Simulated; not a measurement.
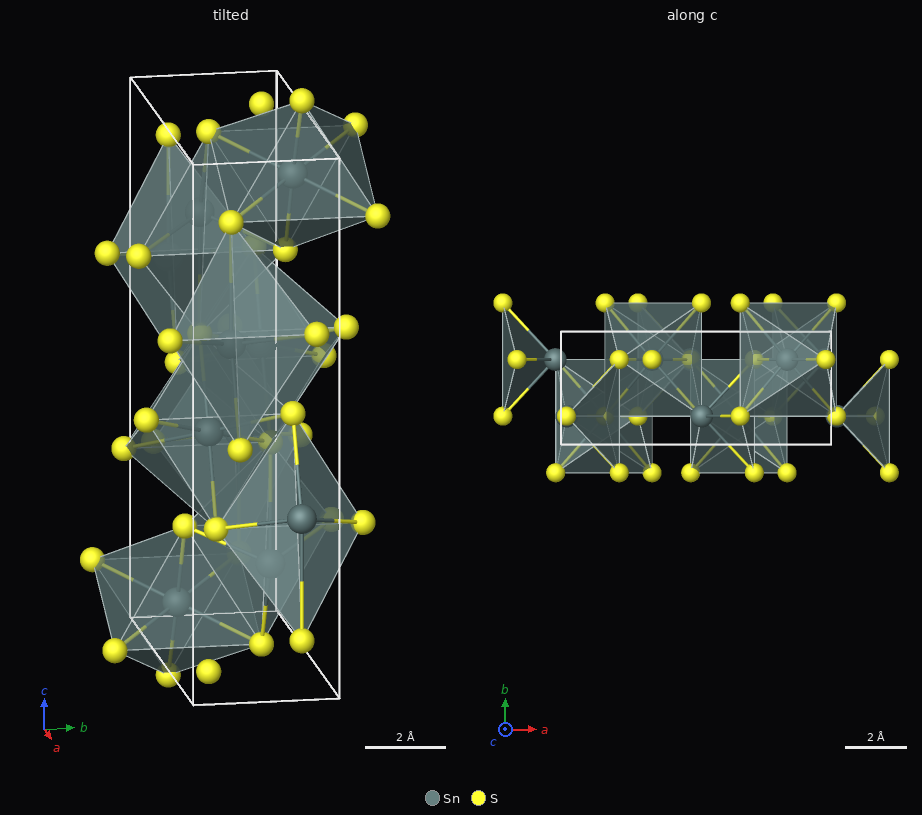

Figure: polyhedral view slightly off an axis and along the c axis. Lines trace the edges of the conventional unit cell. A few atoms beyond the faces are included.

Sn2S3, space group Pnma (No. 62), a = 8.970 Å, b = 3.760 Å, c = 14.079 Å, α = 90.00°, β = 90.00°, γ = 90.00°. It goes back to a structure listed in the Materials Project. Earlier steps of the study, as a rule a relaxation of our own, may have changed the cell and positions, so they can lie some per cent off the listed ones. It went into a calculation with the program.

This one geometry was computed with an electronic-structure code (DFT, plane waves, PAW) at five levels of theory: PBE0, r2SCAN, PBE with spin-orbit coupling, PBE and HSE06.

### Which level gives the highest pressure at this volume, and what does that say about its equilibrium volume?

Highest: PBE with spin-orbit coupling (2.6 GPa) and PBE (2.7 GPa), which points to the largest equilibrium volume. Lowest, with the smallest volume: PBE0 (0.1 GPa) and HSE06 (0.2 GPa). Levels within 0.5 GPa of each other can't be told apart.

### How does the band gap change with the level of theory?

PBE with spin-orbit coupling: a gap of 0.63 eV, indirect; PBE: a gap of 0.64 eV, indirect; r2SCAN: a gap of 0.83 eV, indirect; HSE06: a gap of 1.23 eV, indirect; PBE0: a gap of 1.88 eV, indirect.

### Collect the results in a table.

| level | cutoff (eV) | k-mesh of the run's cell | gap (eV) | pressure (GPa) |
| --- | --- | --- | --- | --- |
| PBE0 | 420 | 2×4×2 | 1.88 | 0.1 |
| r2SCAN | 500 | 4×8×2 | 0.83 | 0.9 |
| PBE with spin-orbit coupling | 420 | 4×8×2 | 0.63 | 2.6 |
| PBE | 420 | 4×8×2 | 0.64 | 2.7 |
| HSE06 | 420 | 2×4×2 | 1.23 | 0.2 |

Gaps are taken on the k-mesh, the band path or extra points of each run.

Cost: 5 timed runs behind this (inputs of 20 atoms) took 12 s to 3.1 min of wall time each (median 24 s), on one NVIDIA H100 GPU, with 2 threads of AMD EPYC 7R13 (Zen 3). Among them: r2SCAN single point, 12 s; PBE band structure, 24 s; PBE0 single point, 2.5 min; HSE06 single point, 3.1 min. Each time covers all that its run computed. The hosts were shared, and the program was a development build.
